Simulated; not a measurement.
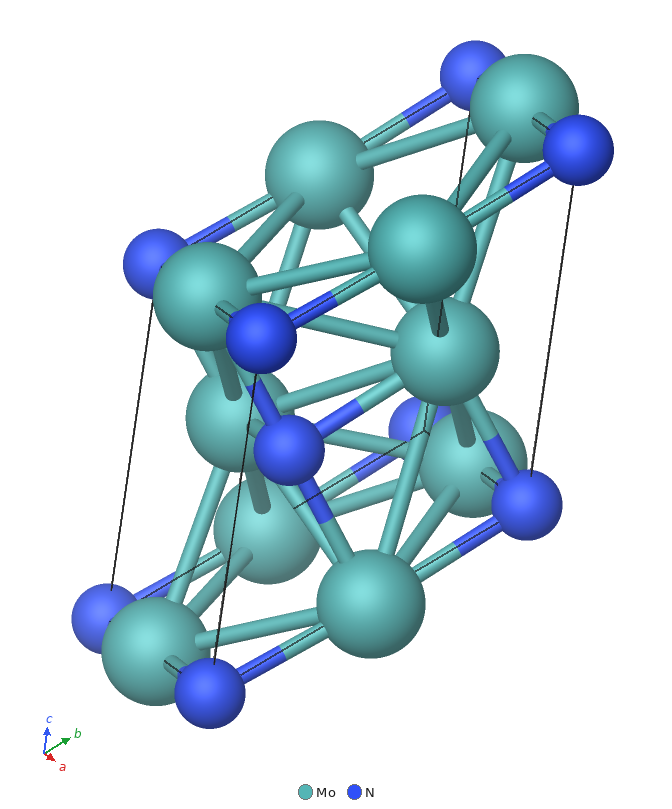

Ball-and-stick representation of a periodic structure, projected slightly off an axis. Atoms at the boundary of the simulation cell (the box) are drawn once for each face, edge or corner they touch.

```yaml
crystal:
  lattice:
    - [0.00000, 4.23023, 0.00000]
    - [4.23023, 0.00000, 0.00000]
    - [2.11511, 2.11511, -4.02879]
  atoms:
    - { symbol: Mo, position: [0.25800, 0.25800, 0.48400] }
    - { symbol: Mo, position: [0.00800, 0.50800, 0.98400] }
    - { symbol: Mo, position: [0.49200, 0.99200, 0.01600] }
    - { symbol: Mo, position: [0.74200, 0.74200, 0.51600] }
    - { symbol: N, position: [0.00000, 0.00000, 0.00000] }
    - { symbol: N, position: [0.75000, 0.25000, 0.50000] }
```

Electronic-structure method: DFT, PAW plane waves, PBE. Parameters: an energy cutoff of 420 eV, k-grid 9×9×9, Fermi-Dirac smearing of 0.1 eV, no spin polarisation.

**Give the Bader charge of each element.**

Mo +0.76 e; N -1.52 e.

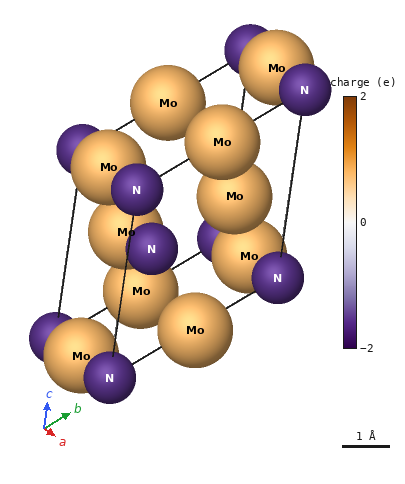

The atoms coloured by those charges.

About the cell: it is a structure as deposited in the Crystallography Open Database, scaled to 102.2 % of the listed volume, and it is unrelaxed. An electronic-structure calculation with the program was run on it.

Timing: the run behind this (6 atoms in its input) needed 51 s of wall time on one thread (processor not recorded). The program was a development build.
